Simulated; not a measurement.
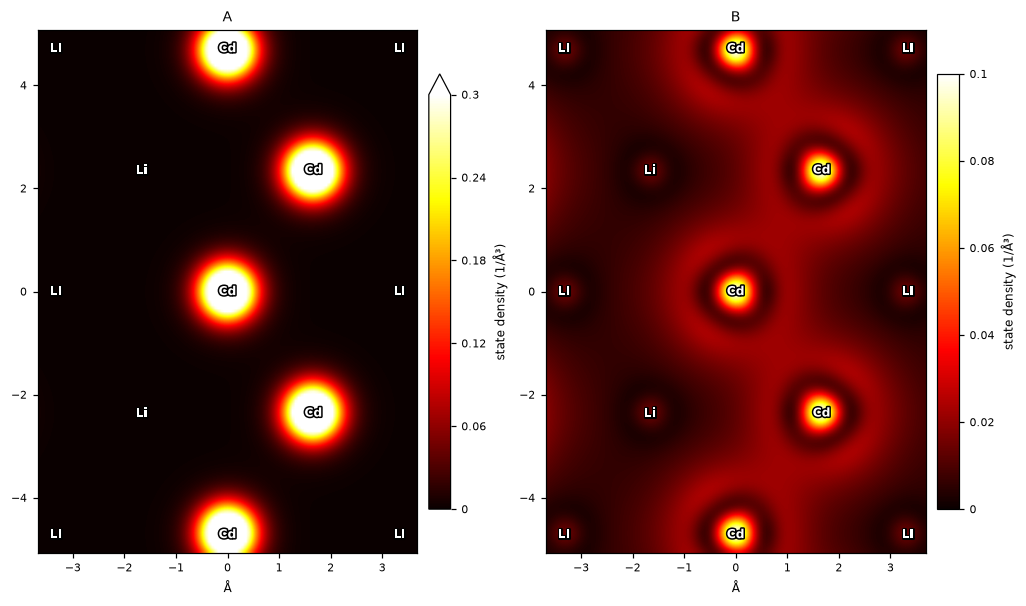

LiCd: densities of the states in two energy windows, on the (011) plane of the conventional cell.

Space group Fd-3m. The cell comes from a database of computed structures, not from a measurement.

Computed with DFT PBE, scalar-relativistic, plane waves, PAW.

In a PAW calculation such maps are meaningful between the atoms, not at the nuclei.

```cif
data_structure
_symmetry_space_group_name_H-M 'P 1'
_symmetry_Int_Tables_number 1
_cell_length_a 6.6648
_cell_length_b 6.6648
_cell_length_c 6.6648
_cell_angle_alpha 90.000
_cell_angle_beta 90.000
_cell_angle_gamma 90.000
_cell_volume 296.05
loop_
_atom_site_label
_atom_site_type_symbol
_atom_site_fract_x
_atom_site_fract_y
_atom_site_fract_z
_atom_site_occupancy
Li1 Li 0.75000 0.25000 0.25000 1
Li2 Li 0.25000 0.75000 0.25000 1
Li3 Li 0.25000 0.25000 0.75000 1
Li4 Li 0.75000 0.75000 0.75000 1
Li5 Li 0.50000 0.00000 0.00000 1
Li6 Li 0.00000 0.50000 0.00000 1
Li7 Li 0.00000 0.00000 0.50000 1
Li8 Li 0.50000 0.50000 0.50000 1
Cd1 Cd 0.25000 0.25000 0.25000 1
Cd2 Cd 0.75000 0.75000 0.25000 1
Cd3 Cd 0.75000 0.25000 0.75000 1
Cd4 Cd 0.25000 0.75000 0.75000 1
Cd5 Cd 0.00000 0.00000 0.00000 1
Cd6 Cd 0.50000 0.50000 0.00000 1
Cd7 Cd 0.50000 0.00000 0.50000 1
Cd8 Cd 0.00000 0.50000 0.50000 1
```

> Match the panels to the energy ranges (zero at the Fermi level): −9.1 to −7.9 eV and −4.7 to −2.3 eV.

Panel A: −9.1 to −7.9 eV, a separate group of bands, mainly Cd 4d (over 95 %).
Panel B: −4.7 to −2.3 eV, the middle third of the occupied valence band, mainly Cd 5s (70 %) and Li 2s (25 %).
The characters are Löwdin shares on a minimal set of atomic orbitals.

Of two timed runs behind this (inputs of 4 atoms), the shorter took 5.2 s of wall time and the longer 28 s, on one thread of Arm Neoverse V1. Launch command: `dft run input.yaml --threads 1 --pin off --max-ram 2560MiB --backend cpu --events-out ev --progress --plain --runs-dir out`. The hosts were shared with other jobs. The program was a development build.
